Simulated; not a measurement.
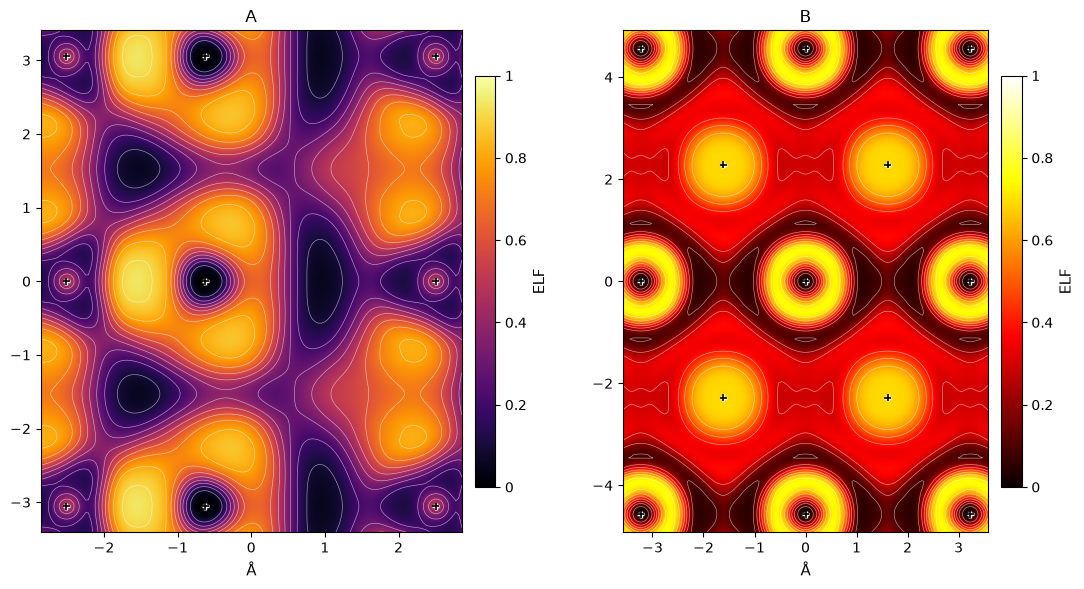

The ELF of 2 systems, each on a plane through atoms (crosses mark nuclei in the plane).

Theory: DFT LDA, scalar-relativistic, plane waves, PAW.

System 1: SiC, the (11̄0) plane of the conventional cell. Space group P6₃mc.

System 2: ScPt, the (011̄) plane of the conventional cell. Space group Pm-3m; computed without spin polarisation.

```
Sc Pt
1.0
     3.22962    0.00000    0.00000
     0.00000    3.22962    0.00000
     0.00000    0.00000    3.22962
Sc Pt
1 1
Direct
  0.50000 0.50000 0.50000
  0.00000 0.00000 0.00000
```

Q: Match each panel to its system.

A: Panel A is system 1, SiC: the plane holds Si and C. Si–C (1.89 Å): the ELF peaks at about 0.95 between the atoms (a covalent bond). Panel B is system 2, ScPt: the plane holds Sc and Pt. Sc–Pt (2.80 Å): the ELF is about 0.30 at the midpoint (no localised pair shows between them).

Of two timed runs behind this (LDA cell relaxation; inputs of 2 to 4 atoms), the shorter needed 9.6 s of wall time and the longer 23 s, on 1 to 2 threads of AMD EPYC 7R43 (Zen 3) or Intel Xeon Platinum 8375C (Ice Lake). The hosts were shared with other jobs. The program was a development build.
